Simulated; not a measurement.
## Two runs on SiC

System: SiC (F-43m, 2 atoms in the cell).
Method of run A: DFT, r2SCAN, plane waves, PAW, no spin polarisation.

The structure derives from an entry of the Crystallography Open Database. The geometry comes from this level: r2SCAN. Text and figures count atoms from 1; the logs count them from 0 in places.

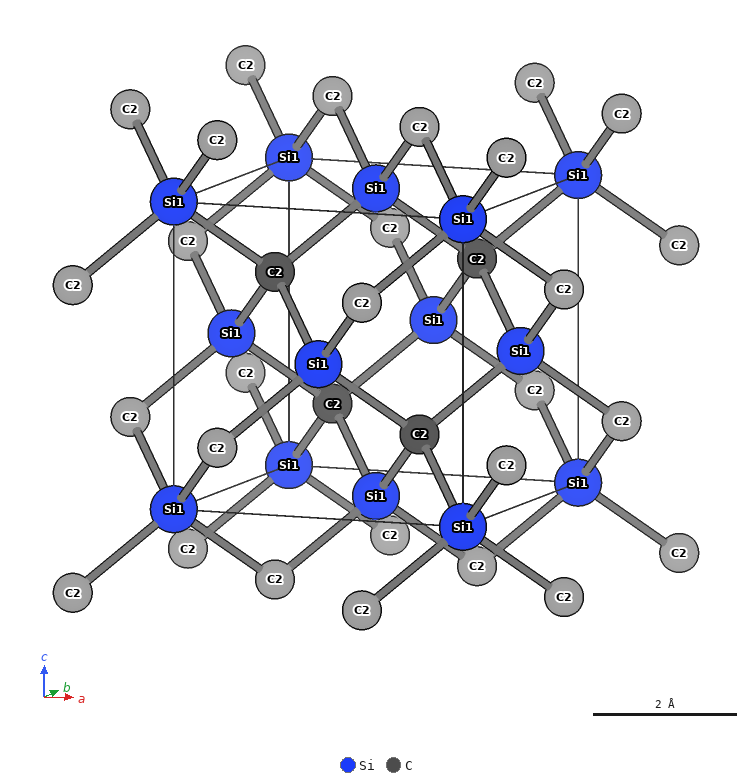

**Figure 1.** The structure (ball-and-stick view of the cell 4 times as large as that of the calculation, set on its symmetry axes, seen slightly off an axis; neighbours outside the cell are drawn fainter; atoms are numbered from 1 in the order of the input).

## Input, run A
```yaml
crystal:
  lattice:
    - [0.0, 2.1780496646, 2.1780496646]
    - [2.1780496646, 0.0, 2.1780496646]
    - [2.1780496646, 2.1780496646, 0.0]
  atoms:
    - { symbol: Si, position: [0.0, 0.0, 0.0] }
    - { symbol: C, position: [0.25, 0.25, 0.25] }
kpoints:
  mp_grid: { grid: [10, 10, 10] }
  band_path:
    path:
      - [0.0, 0.0, 0.0]
      - [-0.5, -0.5, 0.0]
      - [-0.375, -0.375, 0.25]
      - [-0.375, 0.0, 0.375]
      - [0.0, 0.0, 0.5]
      - [-0.5, -0.25, 0.25]
      - [0.0, 0.5, 0.5]
    npoints: 1
hamiltonian:
  xc: r2scan
scf:
  occupations: { method: fixed }
  n_extra_bands: 4
output:
  forces: true
  stress: true
  eigenvalues: true
```

Launched with:
```bash
dft run input.yaml --threads 2 --pin off --max-ram 3686MiB --backend cpu --events-out ev --progress --plain --runs-dir out
```

Hardware: 2 threads of Intel Xeon @ 2.50GHz (Skylake/Cascade Lake), 189 GiB of memory available, shared host.

## Output, shortened to warnings, some set-up lines, iterations and results (run A)
```
Basis set: ecut = 500 eV, 531 PW (Γ), exchange–correlation on 96×96×96 points (64 copies of the dense FFT grid, shifted against one another)
Symmetry: 24 space group operations
k-points: 47 of 1000 (time reversal used)
Initial density: superposition of atomic densities (neutral atoms: chi_scale 0, normalization atom), corrected by the library's trained network
[...]
SCF iter   1: F=—  HF=-891.289568 eV  |F-HF|=—  |Δ(HF+E_count)|=         —  Δρ=5.87e-3  dr2=4.79e-3  dr2_τ=1.95e-1  ethr=1.77e-3  ⟨swp⟩=5.0  Hψ=2672  notcnv=0  defer=80
SCF iter   2: F=—  HF=-891.333924 eV  |F-HF|=—  |Δ(HF+E_count)|=   4.44e-2  Δρ=3.99e-3  dr2=1.78e-3  dr2_τ=3.48e-5  ethr=5.99e-5  ⟨swp⟩=2.1  Hψ=1045  notcnv=0  defer=86
SCF iter   3: F=—  HF=-891.333884 eV  |F-HF|=—  |Δ(HF+E_count)|=   4.01e-5  Δρ=1.06e-3  dr2=1.90e-4  dr2_τ=5.33e-6  ethr=2.22e-5  ⟨swp⟩=2.6  Hψ=647  notcnv=0  defer=87
SCF iter   4: F=—  HF=-891.333911 eV  |F-HF|=—  |Δ(HF+E_count)|=   2.68e-5  Δρ=1.06e-4  dr2=1.82e-6  dr2_τ=4.51e-7  ethr=2.38e-6  ⟨swp⟩=2.4  Hψ=645  notcnv=0  defer=87
SCF iter   5: F=—  HF=-891.333911 eV  |F-HF|=—  |Δ(HF+E_count)|=   1.44e-7  Δρ=5.60e-5  dr2=5.58e-7  dr2_τ=2.46e-8  ethr=2.28e-8  ⟨swp⟩=2.0  Hψ=549  notcnv=0
SCF iter   6: F=—  HF=-891.333911 eV  |F-HF|=—  |Δ(HF+E_count)|=   5.06e-8  Δρ=2.56e-5  dr2=1.14e-7  dr2_τ=8.03e-10  ethr=6.97e-9  ⟨swp⟩=2.0  Hψ=526  notcnv=0
SCF iter   7: F=-891.333911 eV  HF=-891.333911 eV  |F-HF|=1.05e-9  |Δ(HF+E_count)|=   3.79e-9  Δρ=5.40e-6  dr2=5.15e-9  dr2_τ=3.82e-11  ethr=1.25e-9  ⟨swp⟩=5.8  Hψ=1859  …
SCF 1 converged in 7 iterations: F = -891.333911 eV  dr2 = 5.15e-9
NSCF: frozen V_eff on 7 k-points
SCF converged after 7 iterations
Free energy (F): -891.333911 eV
Harris-Foulkes:  -891.333911 eV  (|F-HF|=1.05e-9)
Internal energy: -891.333911 eV  (E = F + TS)
E sigma→0 (E₀):  -891.333911 eV
Fermi energy:    9.377724 eV
--- Per-component energies (eV) ---
  E_band       = 25.572503
  E_kinetic    = 136.045672
  E_local      = -103.546392  (includes V_loc(G=0)·N_el)
  E_nonlocal   = 50.373022
  E_hartree    = 32.458012
  E_xc         = -101.360910
  E_vxc        = -118.641234  (∫ρ·V_xc dr)
  E_paw        = -620.294078  (= ΣΔE_a)
  E_vpaw       = -9.143976  (= ΣTr[D̂ρ^β])
  E_aug_tail   = 0.000008  (compensation charges beyond the density's cutoff)
  E_vtau       = 5.568890  (kinetic-family band-sum trace: ∫τ·v_τ [+ j·A + Jᵃ·Aᵃ] dr)
  E_ewald      = -284.908038
  E_core_change = -0.101207  (= ΣΔE_core)
  E_smearing   = -0.000000  (= −TS)
  E_closure    = -0.000000  (closes the sum)
  Σ components = -891.333911   (vs F -891.333911, Δ=0.00e0)
--- Forces (eV/Å), atoms counted from 1 ---
  atom   1  Si     0.00000000    -0.00000000     0.00000000
  atom   2  C     -0.00000000     0.00000000    -0.00000000
  max |Σ_I F_I| component: 1.48e-16 eV/Å
--- Stress (GPa, compression-positive) ---
        0.036771       0.000000      -0.000000
        0.000000       0.036771       0.000000
       -0.000000       0.000000       0.036771
  P = ⅓ Tr σ = 0.0368 GPa (0.368 kbar)
```

Run B used a changed input.

## The two runs side by side

```csv
quantity,run A,run B
outcome,converged,converged
free energy per atom (eV),−445.6670,−443.5782
gap on the mesh (eV),1.71,1.36
pressure (GPa),0.04,3.57
largest force (eV/Å),0.000,0.000
SCF iterations,7,6
irreducible k-points,47,47
plane waves at Γ,531,411
wall time (shared host),6.6 s,3.6 s
```

Which change of the input explains these differences?

The change (lines with − go, lines with + come):
```diff
-  xc: r2scan
+  xc: pbe
```

The total energies belong to different methods, so their difference says nothing on which is more stable or more accurate. The gap on the mesh goes from 1.71 to 1.36 eV. The pressure goes from 0.04 to 3.57 GPa. The functional changes from r2SCAN to PBE. The SCF takes 6 iterations against 7. The default cutoff goes from 500 to 420 eV with the change. The plane waves at Γ go from 531 to 411. On the same kind of shared host run B took about 0.56 times as long.

## Output, shortened to warnings, some set-up lines, iterations and results (run B)
```
Basis set: ecut = 420 eV, 411 PW (Γ), exchange–correlation on 48×48×48 points (8 copies of the dense FFT grid, shifted against one another)
Symmetry: 24 space group operations
k-points: 47 of 1000 (time reversal used)
Initial density: superposition of atomic densities (neutral atoms: chi_scale 0, normalization atom), corrected by the library's trained network
[...]
SCF iter   1: F=—  HF=-887.156411 eV  |F-HF|=—  |Δ(HF+E_count)|=         —  Δρ=2.25e-3  dr2=1.08e-3  ethr=1.77e-3  ⟨swp⟩=4.8  Hψ=2647  notcnv=0  defer=72
SCF iter   2: F=—  HF=-887.156349 eV  |F-HF|=—  |Δ(HF+E_count)|=   6.21e-5  Δρ=8.46e-4  dr2=9.26e-5  ethr=1.34e-5  ⟨swp⟩=2.6  Hψ=995  notcnv=0  defer=87
SCF iter   3: F=—  HF=-887.156359 eV  |F-HF|=—  |Δ(HF+E_count)|=   1.01e-5  Δρ=3.62e-4  dr2=6.62e-6  ethr=1.16e-6  ⟨swp⟩=2.6  Hψ=558  notcnv=0  defer=60
SCF iter   4: F=—  HF=-887.156385 eV  |F-HF|=—  |Δ(HF+E_count)|=   2.64e-5  Δρ=4.17e-5  dr2=3.29e-7  ethr=8.27e-8  ⟨swp⟩=2.1  Hψ=581  notcnv=0  defer=89
SCF iter   5: F=-887.156385 eV  HF=-887.156385 eV  |F-HF|=1.30e-9  |Δ(HF+E_count)|=   1.20e-7  Δρ=3.00e-6  dr2=1.06e-9  ethr=4.11e-9  ⟨swp⟩=2.2  Hψ=541  notcnv=0  defer=88
SCF iter   6: F=-887.156385 eV  HF=-887.156385 eV  |F-HF|=3.34e-11  |Δ(HF+E_count)|=   1.71e-9  Δρ=3.58e-7  dr2=1.39e-11  ethr=1.33e-11  ⟨swp⟩=4.1  Hψ=1913  notcnv=0
SCF 1 converged in 6 iterations: F = -887.156385 eV  dr2 = 1.39e-11
NSCF: frozen V_eff on 7 k-points
SCF converged after 6 iterations
Free energy (F): -887.156385 eV
Harris-Foulkes:  -887.156385 eV  (|F-HF|=3.34e-11)
Internal energy: -887.156385 eV  (E = F + TS)
E sigma→0 (E₀):  -887.156385 eV
Fermi energy:    9.496085 eV
--- Per-component energies (eV) ---
  E_band       = 28.799444
  E_kinetic    = 135.794794
  E_local      = -104.328971  (includes V_loc(G=0)·N_el)
  E_nonlocal   = 51.865710
  E_hartree    = 32.044585
  E_xc         = -105.526803
  E_vxc        = -109.400528  (∫ρ·V_xc dr)
  E_paw        = -612.097676  (= ΣΔE_a)
  E_vpaw       = -9.220725  (= ΣTr[D̂ρ^β])
  E_aug_tail   = 0.000014  (compensation charges beyond the density's cutoff)
  E_ewald      = -284.908038
  E_smearing   = -0.000000  (= −TS)
  E_closure    = -0.000000  (closes the sum)
  Σ components = -887.156385   (vs F -887.156385, Δ=0.00e0)
--- Forces (eV/Å), atoms counted from 1 ---
  atom   1  Si     0.00000000     0.00000000     0.00000000
  atom   2  C     -0.00000000     0.00000000    -0.00000000
  max |Σ_I F_I| component: 7.40e-17 eV/Å
--- Stress (GPa, compression-positive) ---
        3.565293       0.000000       0.000000
       -0.000000       3.565293       0.000000
       -0.000000       0.000000       3.565293
  P = ⅓ Tr σ = 3.5653 GPa (35.653 kbar)
```
